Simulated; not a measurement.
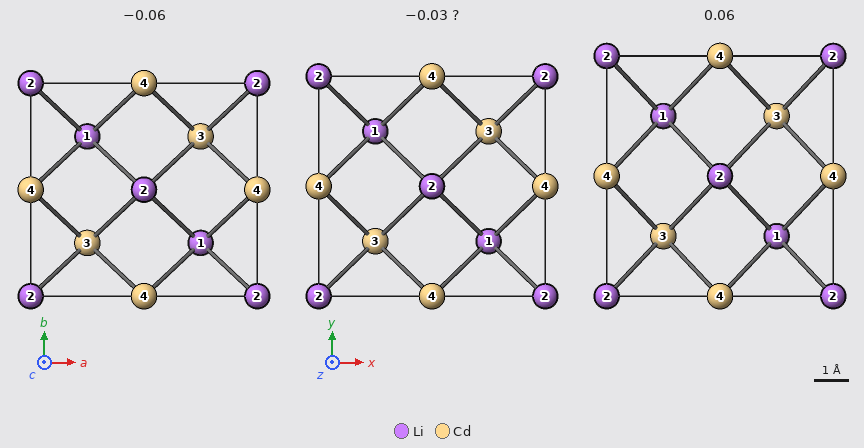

Crystalline LiCd (Fd-3m): the cell is strained along y alone, with the atoms kept at their fractional coordinates. x, y and z are the Cartesian axes of the input. The picture is a ball-and-stick view of the conventional cell (4 times the calculation's cell), seen along the c axis. Lengths and directions refer to the drawn axes.

All numbers below come from an electronic-structure code, DFT r2SCAN, scalar-relativistic, plane waves, PAW. Set-up: plane-wave cutoff 500 eV; k-point mesh 12 × 12 × 12; occupations gaussian; smearing width 0.15 eV; no spin polarisation. Energies (free energies at the smearing named) are counted from the relaxed crystal.

```json
{"strain": "−0.060", "energy change (meV/atom)": "11.5"}
{"strain": "−0.045", "energy change (meV/atom)": "6.1"}
{"strain": "−0.030", "energy change (meV/atom)": "?"}
{"strain": "0.000", "energy change (meV/atom)": "0.0"}
{"strain": "0.015", "energy change (meV/atom)": "0.6"}
{"strain": "0.045", "energy change (meV/atom)": "4.9"}
{"strain": "0.060", "energy change (meV/atom)": "8.4"}
```

Question: Fill in the missing row.

Answer: A straight line between the two neighbours gives 4.1 meV/atom. A cubic through the four nearest rows (−0.060, −0.045, 0.000, 0.015) gives, with Lagrange weights, (−0.3000)(11.5) + (1.0000)(6.1) + (0.5000)(0.0) + (−0.2000)(0.6) = 2.5 meV/atom. The calculation gives 2.6 meV/atom, so the cubic is 0.1 meV/atom too low and the straight line 1.5 meV/atom too high, as the curve bends upwards here.

The whole profile:

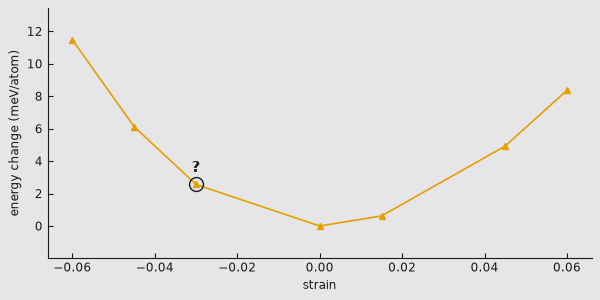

Time and hardware: 7 of the runs behind this (r2SCAN single point; inputs of 4 atoms) took 14 to 41 s of wall time each (median 33 s), on one thread of Arm Neoverse V2. Launch command: `dft run input.yaml --threads 1 --pin off --max-ram 2560MiB --backend cpu --events-out ev --progress --plain --runs-dir out`. The hosts were shared, so the times are rough. The program was a development build.
